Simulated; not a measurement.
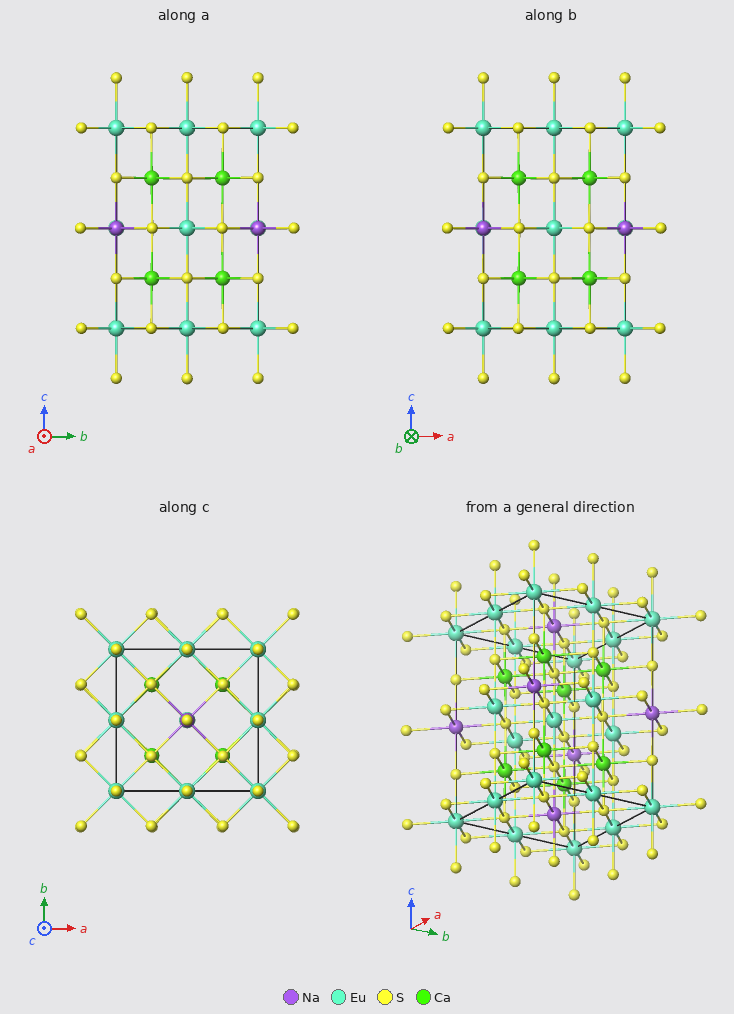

A ball-and-stick rendering, viewed along the a axis, along the b axis, along the c axis and from a general direction. The box is the drawn cell (a repeat of the simulation cell); atoms on or close to its faces, edges and corners are drawn wherever they repeat. Some neighbours outside the box are added.

Cell constants: a = 8.285 Å, b = 8.285 Å, c = 11.719 Å, α = 90.00°, β = 90.00°, γ = 90.00°.

Bond cut-offs: Ca–S up to 3.65 Å, Eu–S up to 3.69 Å, Na–S up to 3.52 Å (cut-off distances).

The composition is NaCa$_{4}$Eu$_{3}$S$_{8}$.

What are the neighbours of Eu?

Answer. Six S in an octahedral arrangement at about 2.9 Å.

Give the coordination environment of Na.

Answer. Each Na has six S in an octahedral arrangement at about 2.9 Å.

In how many dimensions do the bonds extend?

Answer. The bonds build a three-dimensional framework.

It derives from a structure listed in the Materials Project, repeated into a supercell with a point defect put in. The atoms were relaxed in a fixed cell with DFT PBE+U, scalar-relativistic, plane waves, PAW.

The PBE+U relaxation behind this (16 atoms in its input) took 5.2 min (wall time) on 8 threads of AMD EPYC 7R43 (Zen 3), with a peak memory of 2.6 GiB. The command was `dft run input.yaml --threads 8 --pin off --max-ram 14336MiB --backend cpu --events-out ev --progress --plain --runs-dir out`. The host was shared with other jobs. The program was a development build.
